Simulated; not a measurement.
# WS₂: 5 runs along one coordinate

System: WS₂ (P6₃/mmc, 6 atoms in the cell).
Method: Kohn-Sham DFT of a periodic cell, RPBE, built-in PAW, no spin polarisation.

The 5 runs differ only in the geometry, by an even scaling of the cell at fixed fractional positions. The structure derives from an entry of the Crystallography Open Database.

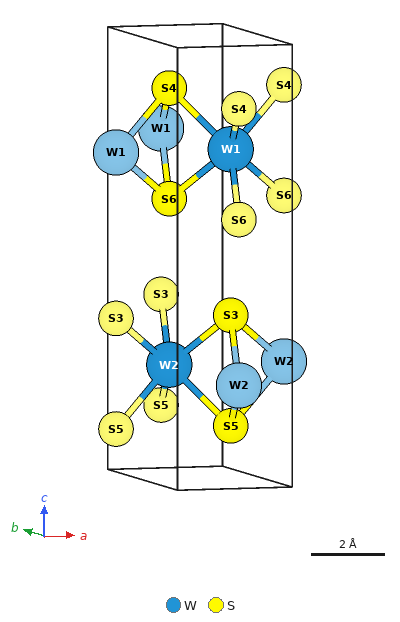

Figure 1. The structure of run 3 (ball-and-stick view of the cell of the calculation, seen at an oblique angle; neighbours outside the cell are drawn fainter; atoms are numbered from 1 in the order of the input).

**Input of run 3**
```yaml
crystal:
  lattice:
    - [3.2010602164, 0.0, 0.0]
    - [-1.6005301082, 2.7721994664, 0.0]
    - [0.0, 0.0, 12.5827838695]
  atoms:
    - { symbol: W, position: [0.6666666667, 0.3333333333, 0.75] }
    - { symbol: W, position: [0.3333333333, 0.6666666667, 0.25] }
    - { symbol: S, position: [0.6666666667, 0.3333333333, 0.375] }
    - { symbol: S, position: [0.3333333333, 0.6666666667, 0.875] }
    - { symbol: S, position: [0.6666666667, 0.3333333333, 0.125] }
    - { symbol: S, position: [0.3333333333, 0.6666666667, 0.625] }
hamiltonian:
  xc: rpbe
  pseudopotentials: { kind: paw }
kpoints:
  mp_grid: { grid: [10, 10, 3] }
scf:
  occupations: { method: fermi_dirac, width: 0.05 }
output:
  forces: true
  stress: true
  eigenvalues: true
```

Command:
```bash
dft run input.yaml --threads 2 --pin off --max-ram 5120MiB --backend cpu --events-out ev --progress --plain --runs-dir out
```

Run 2 differs from it as follows:
```diff
-    - [3.2010602164, 0.0, 0.0]
-    - [-1.6005301082, 2.7721994664, 0.0]
-    - [0.0, 0.0, 12.5827838695]
+    - [3.18, 0.0, 0.0]
+    - [-1.59, 2.753960784, 0.0]
+    - [0.0, 0.0, 12.5]
```

**Results, with one run withheld**

| run | volume per atom (Å³) | free energy per atom, from the lowest run given (meV) | pressure (GPa) | gap on the mesh (eV) |
| --- | --- | --- | --- | --- |
| 1 | 17.515 | 47.54 | 12.42 | 1.13 |
| 2 | 18.245 | ? | ? | ? |
| 3 | 18.610 | 0.82 | 1.81 | 1.19 |
| 4 | 18.975 | 0.00 | −1.04 | 1.20 |
| 5 | 19.340 | 5.35 | −3.61 | 1.21 |

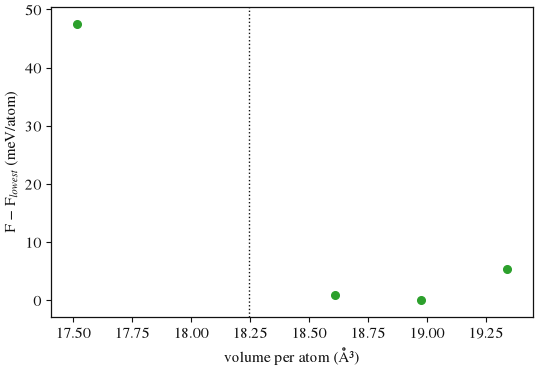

Figure 2. Free energy per atom of the runs given; the dotted line marks run 2.

What should run 2 give?

A quadratic polynomial in V^(−2/3) (the Birch–Murnaghan form), fitted to the 4 runs given, misses them by at most 0.02 meV per atom. With x = V^(−2/3) − 0.14251 Å⁻², it reads F = 1.0995 + 2464.8 x + 9.7087e+05 x² (meV per atom). At run 2 it gives 8.57 meV per atom, and the run itself gives 8.50. The slope of the fit gives a pressure −dF/dV of 5.00 GPa there, and the run prints 4.98 GPa. The fit has its minimum at 18.839 Å³ per atom, where V d²F/dV² gives 146 GPa. Cell shape and fractional positions are held, so this is the stiffness under even scaling; the relaxed bulk modulus wasn't computed and can be far lower in a crystal of layers, chains or molecules like this one. The gap on the mesh goes, without turning, from 1.13 eV in run 1 to 1.21 eV in run 5; run 2 has 1.17 eV. These are gaps of this functional on this mesh, which can miss the band edges; they aren't the measured gap.

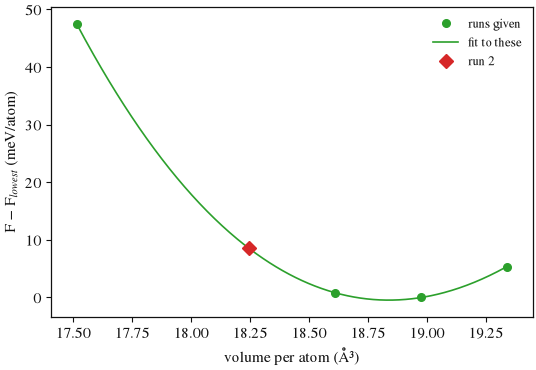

Figure 3. The fit and the withheld run.

**Output, shortened to warnings, some set-up lines, iterations and results (run 2)**
```
Basis set: ecut = 420 eV, 2129 PW (Γ), exchange–correlation on 48×48×180 points (8 copies of the dense FFT grid, shifted against one another)
Symmetry: 24 space group operations
k-points: 28 of 300
Initial density: superposition of atomic densities (neutral atoms: chi_scale 0, normalization atom), corrected by the library's trained network
[...]
SCF iter   1: F=—  HF=-24421.856277 eV  |F-HF|=—  |Δ(HF+E_count)|=         —  Δρ=5.40e-3  dr2=1.89e-2  ethr=1.77e-3  ⟨swp⟩=6.3  Hψ=4186  notcnv=0
SCF iter   2: F=—  HF=-24421.863662 eV  |F-HF|=—  |Δ(HF+E_count)|=   7.38e-3  Δρ=2.94e-3  dr2=2.92e-3  ethr=3.64e-5  ⟨swp⟩=2.1  Hψ=1533  notcnv=0  defer=9
SCF iter   3: F=—  HF=-24421.869575 eV  |F-HF|=—  |Δ(HF+E_count)|=   5.91e-3  Δρ=1.29e-3  dr2=7.87e-4  ethr=5.61e-6  ⟨swp⟩=2.1  Hψ=1294  notcnv=0  defer=9
SCF iter   4: F=—  HF=-24421.871168 eV  |F-HF|=—  |Δ(HF+E_count)|=   1.59e-3  Δρ=1.36e-4  dr2=3.95e-5  ethr=1.51e-6  ⟨swp⟩=2.0  Hψ=1391  notcnv=0  defer=9
SCF iter   5: F=—  HF=-24421.871244 eV  |F-HF|=—  |Δ(HF+E_count)|=   7.60e-5  Δρ=3.86e-5  dr2=4.48e-6  ethr=7.60e-8  ⟨swp⟩=2.1  Hψ=1397  notcnv=0  defer=9
SCF iter   6: F=—  HF=-24421.871250 eV  |F-HF|=—  |Δ(HF+E_count)|=   6.80e-6  Δρ=1.14e-5  dr2=1.54e-7  ethr=8.62e-9  ⟨swp⟩=2.1  Hψ=1384  notcnv=0  defer=9
SCF iter   7: F=-24421.871251 eV  HF=-24421.871251 eV  |F-HF|=3.75e-8  |Δ(HF+E_count)|=   6.00e-7  Δρ=2.97e-6  dr2=1.10e-8  ethr=1.92e-10  ⟨swp⟩=8.0  Hψ=4127  notcnv=0
SCF 1 converged in 7 iterations: F = -24421.871251 eV  dr2 = 1.10e-8
SCF converged after 7 iterations
Free energy (F): -24421.871251 eV
Harris-Foulkes:  -24421.871251 eV  (|F-HF|=3.75e-8)
Internal energy: -24421.871251 eV  (E = F + TS)
E sigma→0 (E₀):  -24421.871251 eV
Entropy (-TS):   -0.000000 eV (-0.000 meV/atom)
Fermi energy:    11.882677 eV
--- Per-component energies (eV) ---
  E_band       = -391.512818
  E_kinetic    = 1332.659356
  E_local      = -3637.656153  (includes V_loc(G=0)·N_el)
  E_nonlocal   = 111.319456
  E_hartree    = 1449.531847
  E_xc         = -925.851243
  E_vxc        = -829.717832  (∫ρ·V_xc dr)
  E_paw        = -19563.929857  (= ΣΔE_a)
  E_vpaw       = -267.182461  (= ΣTr[D̂ρ^β])
  E_aug_tail   = -0.000118  (compensation charges beyond the density's cutoff)
  E_ewald      = -3187.763116
  E_core_change = -0.181421  (= ΣΔE_core)
  E_smearing   = -0.000000  (= −TS)
  E_closure    = 0.000000  (closes the sum)
  Σ components = -24421.871251   (vs F -24421.871251, Δ=0.00e0)
--- Forces (eV/Å), atoms counted from 1 ---
  atom   1  W     -0.00000000    -0.00000000     0.00000000
  atom   2  W      0.00000000     0.00000000    -0.00000000
  atom   3  S      0.00000000    -0.00000000     0.21056435
  atom   4  S     -0.00000000     0.00000000     0.21056435
  atom   5  S      0.00000000    -0.00000000    -0.21056435
  atom   6  S     -0.00000000     0.00000000    -0.21056435
  max |Σ_I F_I| component: 6.94e-18 eV/Å
--- Stress (GPa, compression-positive) ---
        4.334054      -0.000000      -0.000000
       -0.000000       4.334054      -0.000000
       -0.000000      -0.000000       6.284606
  P = ⅓ Tr σ = 4.9842 GPa (49.842 kbar)
```

Notes: Points of doubt noted for this run: forces on files of another functional. Spin–orbit coupling is left out, which matters for W.

Timing: 5 timed runs behind this (RPBE single point; inputs of 6 atoms) took 2.5 to 2.8 s of wall time each (median 2.5 s), on 2 threads of Arm Neoverse V2. The hosts were shared, so the times are rough. The program was a development build.
